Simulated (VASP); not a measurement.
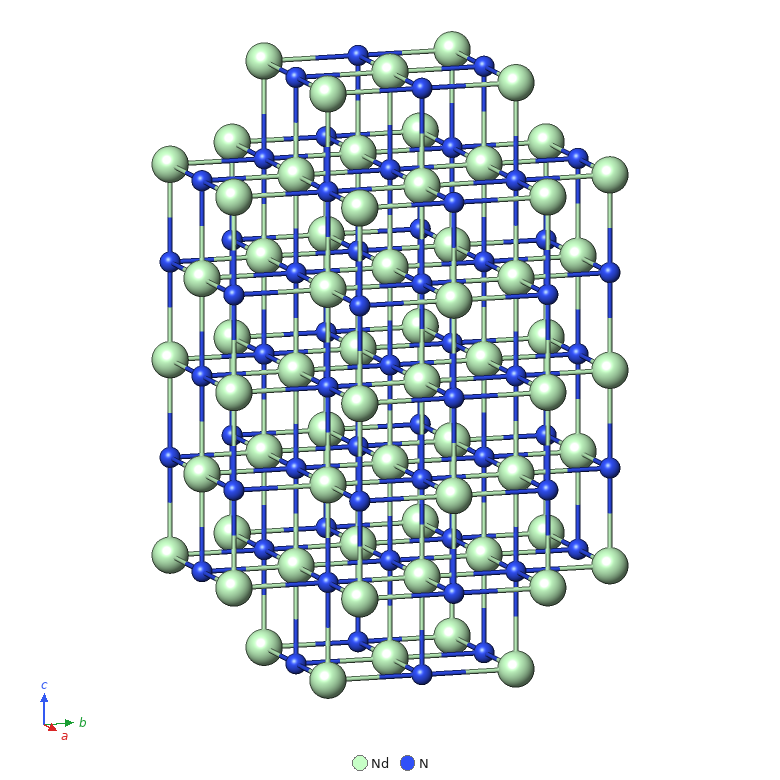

NdN (space group Fm-3m, No. 225). Coordinates: an entry of the Crystallography Open Database, as set up for an electronic-structure calculation.

Bonds are taken as N–Nd below 2.9 Å. Simplification: prune 0- and 1-connected atoms, fold 2-connected ones into links.

### What kind of net remains, and which atoms are its nodes?

A uninodal 6-connected, three-periodic net: Nd and N are 6-connected nodes.

### Does the net have a name?

It is the pcu net, known from NaCl, ReO3 and the B-X framework of perovskite.

### Is the net interpenetrated?

It is a single net, without interpenetration.

### Give the point symbol of each node (shortest cycle at each angle).

Nd and N: 4^12.6^3.

The PBE single point behind this (2 atoms in its input) took 64 s of wall time on one MPI rank of AMD EPYC 9R45 (Zen 5). Launch command: `mpirun -np 1 vasp_std > vasp.out`. The host was shared with other jobs, which can slow a run.
